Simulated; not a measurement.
**C₇HSi₆: geometry relaxation (part 3 of 3)**

Continued. System: C₇HSi₆ (slab, 28 atoms in the cell). Method: DFT PBE+D3(BJ), scalar-relativistic, plane waves, PAW, no spin polarisation; cutoff 420 eV, 3×3×1 k-mesh, Gaussian smearing of 0.05 eV. The structure derives from an entry of the Crystallography Open Database. The input holds or restrains some coordinates. It belongs to a series of runs on one base structure; here: 1 C2H2 a cell, tilted, over a bridge C-Si site.

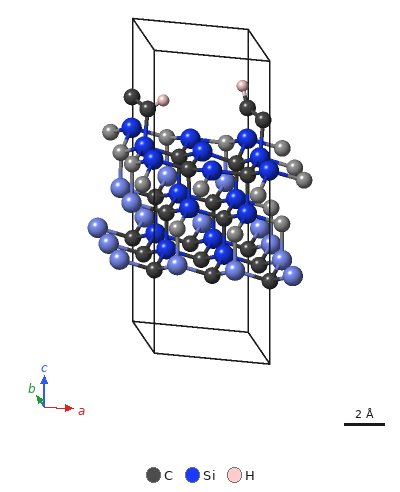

Figure 1. The geometry at step 12 of the log (ball-and-stick view of the cell of the calculation, with the vacuum cut short, seen slightly off an axis; neighbours outside the cell are drawn fainter).

Trajectory as extended XYZ (Å, eV, eV/Å), 8 of the 21 frames kept, from step=1 to step=21:
```
28
Lattice="6.1500 0.0000 0.0000 -3.0750 5.3261 0.0000 0.0000 0.0000 24.2969" Properties=species:S:1:pos:R:3:forces:R:3 step=1 energy=-11167.18463
C     3.0750    0.0000    8.0000    0.1048   0.0218   2.1199
C     1.5375    2.6630    8.0000   -0.0111   0.0861   2.2082
C     0.0000    0.0000    8.0000   -0.1079   0.0241   2.1237
C    -1.5375    2.6630    8.0000    0.0279  -0.1121   2.1459
Si   -1.5375    4.4384    8.6277    0.0115   0.0324  -3.2144
Si    0.0000    1.7754    8.6277   -0.0471  -0.0321  -3.2061
Si    1.5375    4.4384    8.6277   -0.0230   0.0545  -3.1313
Si    3.0750    1.7754    8.6277    0.0285  -0.0541  -3.1755
C     1.5375    4.4384   10.5107   -0.0085  -0.0592   1.1916
C     3.0750    1.7754   10.5107   -0.1051   0.0168   0.9652
C    -1.5375    4.4384   10.5107   -0.0082   0.0298   0.8363
C     0.0000    1.7754   10.5107    0.1019  -0.0068   1.0405
Si    0.0000    3.5507   11.0928   -0.0572   0.0003   0.1485
Si    1.5375    0.8877   11.0928    0.0542  -0.0543   0.0531
Si    3.0750    3.5507   11.0928    0.0819  -0.0385   0.1662
Si    4.6125    0.8877   11.0928   -0.0449   0.0817  -0.0772
C     3.0750    3.5507   13.0602    0.2576  -0.0623  -0.1776
C     4.6125    0.8877   13.0602   -0.0384   0.2423   0.1150
C     0.0000    3.5507   13.0602   -0.2165  -0.0730  -0.1891
C     1.5375    0.8877   13.0602    0.0705  -0.1748  -0.0615
Si    1.5375    2.6630   13.5781   -0.0366   0.0102   0.6164
Si    3.0750    0.0000   13.5781    0.0192  -0.0141   0.0101
Si   -1.5375    2.6630   13.5781    0.0190   0.0914  -0.7833
Si    0.0000    0.0000   13.5781   -0.0366   0.1566  -0.1107
C     4.0177    4.0038   16.0245   -0.5260   0.0053   0.4222
C     5.0913    3.5089   16.2595    0.6320  -0.2327  -0.1127
H     3.0750    4.4384   15.8181   -0.6843   0.2817  -0.0068
H     6.0341    3.0743   16.4659    0.5431  -0.2212   0.0883
28
Lattice="6.1500 0.0000 0.0000 -3.0750 5.3261 0.0000 0.0000 0.0000 24.2969" Properties=species:S:1:pos:R:3:forces:R:3 step=4 energy=-11167.52019
C     3.0750    0.0000    8.0000    0.1408   0.0403   2.1160
C     1.5375    2.6630    8.0000   -0.0051   0.1279   2.2241
C     0.0000    0.0000    8.0000   -0.1452   0.0401   2.1352
C    -1.5375    2.6630    8.0000    0.0197  -0.0967   2.1296
Si   -1.5375    4.4384    8.6277    0.0089   0.0239  -3.1806
Si    0.0000    1.7754    8.6277   -0.0370  -0.0300  -3.1643
Si    1.5375    4.4384    8.6277   -0.0132   0.0585  -3.0996
Si    3.0750    1.7754    8.6277    0.0198  -0.0471  -3.1334
C     1.5375    4.4384   10.5107    0.0407  -0.0328   1.0643
C     3.0750    1.7754   10.5107   -0.2284  -0.0281   0.9750
C    -1.5375    4.4384   10.5107   -0.0002   0.0918   0.8441
C     0.0000    1.7754   10.5107    0.2438  -0.0803   1.0149
Si    0.0030    3.5513   11.0927    0.0438   0.0079   0.0850
Si    1.5401    0.8870   11.1120   -0.0018  -0.0336   0.0717
Si    3.0743    3.5508   11.0984   -0.0186   0.0226   0.0982
Si    4.6115    0.8899   11.0866    0.0174  -0.0156  -0.0551
C     3.0578    3.5633   13.0522    0.3486  -0.0256  -0.1498
C     4.6185    0.9037   13.0577    0.0079   0.1947   0.1657
C     0.0374    3.5553   13.0437   -0.2901  -0.0128  -0.1708
C     1.5512    0.9032   13.0862   -0.0029  -0.2654  -0.0989
Si    1.5470    2.6712   13.7228    0.0145   0.0755   0.4156
Si    3.0879    0.0013   13.5818   -0.0809  -0.0355  -0.0029
Si   -1.5287    2.6964   13.4351   -0.0266   0.1409  -0.0555
Si    0.0062    0.0143   13.5820    0.0701  -0.0959   0.0492
C     3.9043    3.8873   16.1863    0.6846  -0.1342   0.0151
C     5.0630    3.4716   16.0759   -1.0905   0.2877  -0.4017
H     2.8855    4.2640   16.2566    0.5108  -0.2826   0.0566
H     6.0879    3.1043   16.0130   -0.2308   0.1049   0.0571
28
Lattice="6.1500 0.0000 0.0000 -3.0750 5.3261 0.0000 0.0000 0.0000 24.2969" Properties=species:S:1:pos:R:3:forces:R:3 step=7 energy=-11167.86247
C     3.0750    0.0000    8.0000    0.1295   0.0992   2.0946
C     1.5375    2.6630    8.0000    0.0012   0.0667   2.2221
C     0.0000    0.0000    8.0000   -0.1374   0.0634   2.1192
C    -1.5375    2.6630    8.0000   -0.0070  -0.0155   2.1342
Si   -1.5375    4.4384    8.6277    0.0119   0.0129  -3.0761
Si    0.0000    1.7754    8.6277   -0.0179  -0.0322  -3.0752
Si    1.5375    4.4384    8.6277   -0.0126   0.0977  -3.0030
Si    3.0750    1.7754    8.6277    0.0033  -0.0734  -3.0265
C     1.5375    4.4384   10.5107    0.1014   0.0869   0.9326
C     3.0750    1.7754   10.5107   -0.2021  -0.1410   1.0622
C    -1.5375    4.4384   10.5107    0.0208   0.0775   0.8363
C     0.0000    1.7754   10.5107    0.2138  -0.1800   1.0473
Si    0.0090    3.5503   11.0960    0.0301   0.0150  -0.0279
Si    1.5395    0.8841   11.1317    0.0092   0.0085  -0.0696
Si    3.0709    3.5505   11.1068   -0.0343  -0.0034  -0.0319
Si    4.6125    0.8905   11.1015   -0.0145  -0.0269  -0.0124
C     3.0648    3.5505   13.0184   -0.1569  -0.0336  -0.1137
C     4.6210    0.9236   13.1130   -0.0194  -0.1426  -0.0499
C     0.0420    3.5444   13.0045    0.1444  -0.0529  -0.1146
C     1.5432    0.8929   13.1027    0.0011   0.0903   0.1210
Si    1.5503    2.6843   13.8139   -0.0214   0.0231  -0.2553
Si    3.0793   -0.0141   13.5481    0.0116   0.0126  -0.0561
Si   -1.5262    2.7322   13.4891   -0.0061   0.1778   0.4922
Si    0.0077   -0.0135   13.5791   -0.0221  -0.0096   0.0533
C     3.7866    3.8353   16.0312   -0.3733   0.3643   0.2628
C     4.8902    3.4382   15.6020   -0.5858  -0.3825  -1.1763
H     2.8261    4.1460   16.4340    0.5673  -0.1876  -0.0158
H     5.9384    3.1183   15.4860    0.3683   0.0843   0.7309
28
Lattice="6.1500 0.0000 0.0000 -3.0750 5.3261 0.0000 0.0000 0.0000 24.2969" Properties=species:S:1:pos:R:3:forces:R:3 step=10 energy=-11168.63449
C     3.0750    0.0000    8.0000    0.0785   0.0472   2.0523
C     1.5375    2.6630    8.0000   -0.0850  -0.0697   2.2193
C     0.0000    0.0000    8.0000   -0.0642   0.0818   2.1357
C    -1.5375    2.6630    8.0000   -0.0408   0.0145   2.1642
Si   -1.5375    4.4384    8.6277    0.0014   0.0117  -3.1142
Si    0.0000    1.7754    8.6277    0.0138  -0.0295  -3.1363
Si    1.5375    4.4384    8.6277   -0.0280   0.0877  -3.0625
Si    3.0750    1.7754    8.6277    0.0028  -0.0640  -2.9777
C     1.5375    4.4384   10.5107    0.0897   0.1858   0.4843
C     3.0750    1.7754   10.5107   -0.1309  -0.3138   0.9011
C    -1.5375    4.4384   10.5107    0.1120   0.2163   0.7261
C     0.0000    1.7754   10.5107    0.1447  -0.2258   0.9799
Si    0.0134    3.5498   11.0735    0.0225   0.0116  -0.1547
Si    1.5379    0.8831   11.1304    0.0455   0.0149  -0.0367
Si    3.0673    3.5490   11.0775   -0.0011  -0.0419   0.0143
Si    4.6135    0.8857   11.1057   -0.0256  -0.0314   0.0726
C     3.0678    3.5326   12.9423    0.0374  -0.0826  -0.0864
C     4.6280    0.9035   13.1134   -0.0421  -0.0226  -0.0320
C     0.0404    3.5290   12.9538    0.0300  -0.0339   0.2889
C     1.5222    0.8777   13.1311    0.0841   0.1038   0.0316
Si    1.5578    2.6955   13.7029    0.1722  -0.0188  -0.2115
Si    3.0764   -0.0300   13.4825    0.1061   0.1182  -0.0696
Si   -1.5302    2.7360   13.5415   -0.0665  -0.0991   0.1500
Si   -0.0036   -0.0681   13.6254   -0.1374  -0.2931   0.5117
C     3.6516    3.8287   15.9111   -1.7462   1.1556  -0.4752
C     4.6847    3.2872   15.3462    1.7047  -0.4073   0.5665
H     2.9490    4.2536   16.6453    1.0950  -0.3508  -0.0878
H     5.7967    3.1203   15.6955   -1.3731   0.0351   0.1403
28
Lattice="6.1500 0.0000 0.0000 -3.0750 5.3261 0.0000 0.0000 0.0000 24.2969" Properties=species:S:1:pos:R:3:forces:R:3 step=12 energy=-11169.95251
C     3.0750    0.0000    8.0000    0.0110  -0.0350   2.0615
C     1.5375    2.6630    8.0000   -0.1009  -0.0497   2.2054
C     0.0000    0.0000    8.0000    0.0245   0.0600   2.1287
C    -1.5375    2.6630    8.0000   -0.0108  -0.0346   2.1839
Si   -1.5375    4.4384    8.6277    0.0152   0.0437  -3.2577
Si    0.0000    1.7754    8.6277    0.0136  -0.0291  -3.1176
Si    1.5375    4.4384    8.6277   -0.0429   0.0553  -3.0460
Si    3.0750    1.7754    8.6277    0.0136  -0.0853  -2.9331
C     1.5375    4.4384   10.5107    0.1389   0.2739   0.5611
C     3.0750    1.7754   10.5107   -0.0379  -0.4420   1.1007
C    -1.5375    4.4384   10.5107    0.1445   0.1581   0.8195
C     0.0000    1.7754   10.5107    0.1124  -0.2861   1.0898
Si    0.0176    3.5485   11.0696   -0.0233   0.0119  -0.0574
Si    1.5389    0.8829   11.1342   -0.0209  -0.0054  -0.0278
Si    3.0710    3.5449   11.0684    0.0025   0.0189  -0.0660
Si    4.6163    0.8810   11.1252    0.0710  -0.0370   0.0163
C     3.1042    3.5070   12.9179   -0.0224   0.0325   0.2001
C     4.6590    0.8744   13.1441    0.0433  -0.1015   0.3694
C     0.0592    3.5179   12.9744    0.0934   0.0036   0.0936
C     1.5109    0.8451   13.1568    0.1230   0.0120   0.0998
Si    1.5953    2.6699   13.6166   -0.1955  -0.2571  -0.3044
Si    3.0863   -0.0353   13.4621    0.0559  -0.0095  -0.0301
Si   -1.5047    2.7156   13.5807    0.0753  -0.0328   0.3929
Si    0.0010   -0.1547   13.7732    0.1960  -0.5555   0.5742
C     3.5042    4.0412   15.7043   -0.9876   1.8467  -0.1640
C     4.5949    3.3215   15.3659    0.8761  -0.4055   0.3176
H     3.1170    4.3805   16.7253    0.8941  -0.2694  -1.1805
H     5.5296    3.0467   15.9696   -1.4624   0.1183  -0.0385
28
Lattice="6.1500 0.0000 0.0000 -3.0750 5.3261 0.0000 0.0000 0.0000 24.2969" Properties=species:S:1:pos:R:3:forces:R:3 step=15 energy=-11171.10841
C     3.0750    0.0000    8.0000    0.0059  -0.0437   2.0942
C     1.5375    2.6630    8.0000   -0.1070  -0.0125   2.2227
C     0.0000    0.0000    8.0000    0.0389   0.0566   2.1478
C    -1.5375    2.6630    8.0000    0.0460  -0.0328   2.1731
Si   -1.5375    4.4384    8.6277    0.0091   0.0141  -3.3476
Si    0.0000    1.7754    8.6277   -0.0209  -0.0217  -3.2094
Si    1.5375    4.4384    8.6277   -0.0542   0.0318  -3.0635
Si    3.0750    1.7754    8.6277    0.0356  -0.0953  -3.0180
C     1.5375    4.4384   10.5107    0.1153   0.2376   0.8587
C     3.0750    1.7754   10.5107    0.1327  -0.4858   1.1639
C    -1.5375    4.4384   10.5107    0.0473   0.0507   0.7893
C     0.0000    1.7754   10.5107    0.0609  -0.3351   1.2020
Si    0.0118    3.5486   11.0672   -0.0074   0.0196   0.0042
Si    1.5441    0.8809   11.1158   -0.0027   0.0078  -0.0026
Si    3.0726    3.5417   11.0684   -0.0076   0.0079  -0.0365
Si    4.6211    0.8785   11.1351   -0.0056   0.0277  -0.0119
C     3.1063    3.4774   12.9290   -0.0339   0.0617   0.0941
C     4.6856    0.8506   13.2163    0.0067  -0.0122  -0.0502
C     0.0474    3.4957   12.9942   -0.0131   0.0811   0.0796
C     1.5411    0.8092   13.1215    0.0082  -0.0142  -0.1054
Si    1.5764    2.6134   13.5306   -0.0229  -0.0328  -0.0504
Si    3.1110   -0.0576   13.4648    0.0039  -0.0299  -0.0511
Si   -1.5085    2.6858   13.6407   -0.0597   0.0372   0.1584
Si    0.0373   -0.1766   13.7668    0.0837   0.0426  -0.0563
C     3.5362    4.4116   15.5063    0.2959  -0.2669  -0.1036
C     4.4495    3.3906   15.3831   -0.4488   0.3391  -0.1893
H     3.2730    4.7663   16.5069    0.1520   0.4040  -0.0565
H     5.0590    3.0226   16.2102   -0.2570  -0.0354   0.3564
28
Lattice="6.1500 0.0000 0.0000 -3.0750 5.3261 0.0000 0.0000 0.0000 24.2969" Properties=species:S:1:pos:R:3:forces:R:3 step=18 energy=-11171.33889
C     3.0750    0.0000    8.0000   -0.0107  -0.0068   2.0935
C     1.5375    2.6630    8.0000   -0.0905  -0.0501   2.2356
C     0.0000    0.0000    8.0000    0.0066   0.0854   2.1619
C    -1.5375    2.6630    8.0000    0.0757  -0.0380   2.1639
Si   -1.5375    4.4384    8.6277   -0.0118  -0.0038  -3.3561
Si    0.0000    1.7754    8.6277   -0.0153  -0.0118  -3.2141
Si    1.5375    4.4384    8.6277   -0.0435   0.0308  -3.0731
Si    3.0750    1.7754    8.6277    0.0032  -0.0547  -3.0695
C     1.5375    4.4384   10.5107   -0.0636   0.2638   1.0515
C     3.0750    1.7754   10.5107    0.1822  -0.1765   1.0530
C    -1.5375    4.4384   10.5107   -0.0225   0.0003   0.7557
C     0.0000    1.7754   10.5107   -0.0112  -0.0027   1.2347
Si    0.0043    3.5560   11.0904    0.0057  -0.0575  -0.0560
Si    1.5438    0.8895   11.0918   -0.0392   0.0091  -0.0574
Si    3.0689    3.5476   11.0732   -0.0032  -0.0177   0.0476
Si    4.6181    0.8915   11.1240   -0.0108  -0.0145  -0.0150
C     3.0652    3.5428   12.9473   -0.0468  -0.0290  -0.1582
C     4.6609    0.9159   13.2173    0.0070  -0.0020  -0.0670
C    -0.0057    3.5468   13.0566   -0.0239  -0.0621  -0.0713
C     1.5303    0.8805   13.0596   -0.0918   0.0345  -0.0727
Si    1.5401    2.6632   13.5579    0.0277  -0.0017   0.0396
Si    3.0864    0.0064   13.3465    0.0943   0.0341   0.1111
Si   -1.5814    2.7380   13.7036   -0.0421   0.0383   0.1109
Si    0.0387   -0.0807   13.7045    0.0169   0.0040   0.1258
C     3.5839    4.6340   15.4507    0.0708  -0.0347  -0.0725
C     4.2753    3.4613   15.4462    0.0415   0.0390  -0.0135
H     3.4740    5.1894   16.3848   -0.0314   0.0951   0.0579
H     4.7194    3.0943   16.3753    0.0266  -0.0698   0.0507
28
Lattice="6.1500 0.0000 0.0000 -3.0750 5.3261 0.0000 0.0000 0.0000 24.2969" Properties=species:S:1:pos:R:3:forces:R:3 step=21 energy=-11171.34597
C     3.0750    0.0000    8.0000   -0.0082  -0.0047   2.0989
C     1.5375    2.6630    8.0000   -0.0918  -0.0530   2.2367
C     0.0000    0.0000    8.0000    0.0062   0.0869   2.1607
C    -1.5375    2.6630    8.0000    0.0783  -0.0381   2.1607
Si   -1.5375    4.4384    8.6277   -0.0112  -0.0065  -3.3550
Si    0.0000    1.7754    8.6277   -0.0179  -0.0103  -3.2245
Si    1.5375    4.4384    8.6277   -0.0411   0.0315  -3.0631
Si    3.0750    1.7754    8.6277    0.0068  -0.0514  -3.0631
C     1.5375    4.4384   10.5107   -0.0432   0.2525   1.0494
C     3.0750    1.7754   10.5107    0.1972  -0.1639   1.0494
C    -1.5375    4.4384   10.5107   -0.0319  -0.0185   0.7384
C     0.0000    1.7754   10.5107   -0.0447  -0.0260   1.2068
Si    0.0046    3.5541   11.0877    0.0022   0.0028   0.0020
Si    1.5428    0.8900   11.0877    0.0035   0.0007   0.0020
Si    3.0689    3.5472   11.0778   -0.0014  -0.0009  -0.0005
Si    4.6180    0.8908   11.1254   -0.0054  -0.0027   0.0014
C     3.0664    3.5457   12.9500   -0.0007  -0.0005   0.0000
C     4.6671    0.9192   13.2212   -0.0039  -0.0019  -0.0024
C    -0.0039    3.5502   13.0483   -0.0029   0.0021  -0.0039
C     1.5352    0.8846   13.0483    0.0005  -0.0040  -0.0041
Si    1.5409    2.6650   13.5639    0.0130   0.0081   0.0025
Si    3.0922    0.0099   13.3750    0.0119   0.0070  -0.0026
Si   -1.5773    2.7448   13.7104   -0.0087  -0.0070   0.0047
Si    0.0509   -0.0753   13.7103   -0.0108  -0.0039   0.0055
C     3.6296    4.6569   15.4534    0.0046  -0.0021  -0.0029
C     4.3103    3.4781   15.4534    0.0008   0.0047  -0.0024
H     3.5333    5.2378   16.3770   -0.0028   0.0035   0.0024
H     4.7653    3.1043   16.3769    0.0014  -0.0043   0.0026
```

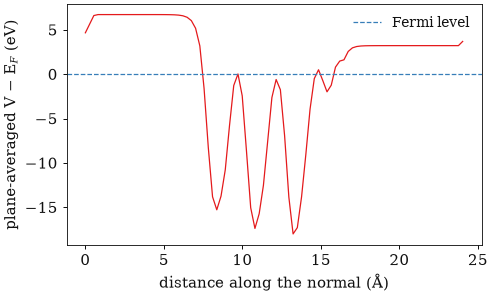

Figure 2. Plane average of the electrostatic potential energy of an electron across the cell, from the Fermi level. The vacuum level lies 3.21 eV above the Fermi level on the upper side and 6.71 eV on the lower.

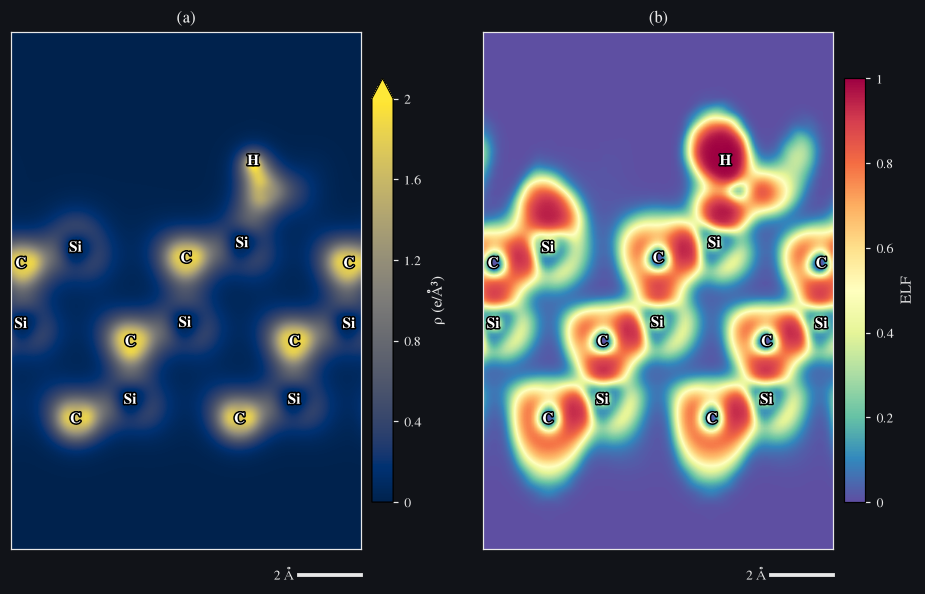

Figure 3. (a) valence electron density; (b) electron localisation function on the (110) plane of the calculation cell, a cut from vacuum to vacuum. The section cuts through C, Si and H sites. Si–C (1.88 Å): the density is about 0.89 e/Å³ at the midpoint; the ELF peaks at about 0.95 between the atoms (localised, shared-pair bonding). Si–C (1.96 Å): the density is about 0.74 e/Å³ at the midpoint; the ELF peaks at about 0.90 between the atoms, which marks a shared electron pair. The density dies away to nearly zero in the vacuum. The plotted fields are those of the smooth pseudo-waves, so they aren't physical inside the PAW spheres.

Summary:

| quantity | value |
| --- | --- |
| outcome | converged under the restraints of the input |
| electrons treated | 106 |
| free energy | −11171.3460 eV |
| work function, top face | 3.21 eV |
| work function, bottom face | 6.71 eV |
| Fermi energy | 0.292 eV |
| gap on the k-point mesh | none (metallic) |
| final volume | 795.85 Å³ |
| work function (upper face) | 3.21 eV |
| largest force (length of the vector) at the end, held atoms and coordinates included | 3.355 eV/Å |
| wall time | 11 min (CPU time 22 min) |
| peak memory | 1.2 GiB |

Notes:

The program warns: the exchange-correlation potential is rough where the density is thin.

Hardware used: 2 threads of Arm Neoverse V1. The host was shared with other jobs. The program was a development build.
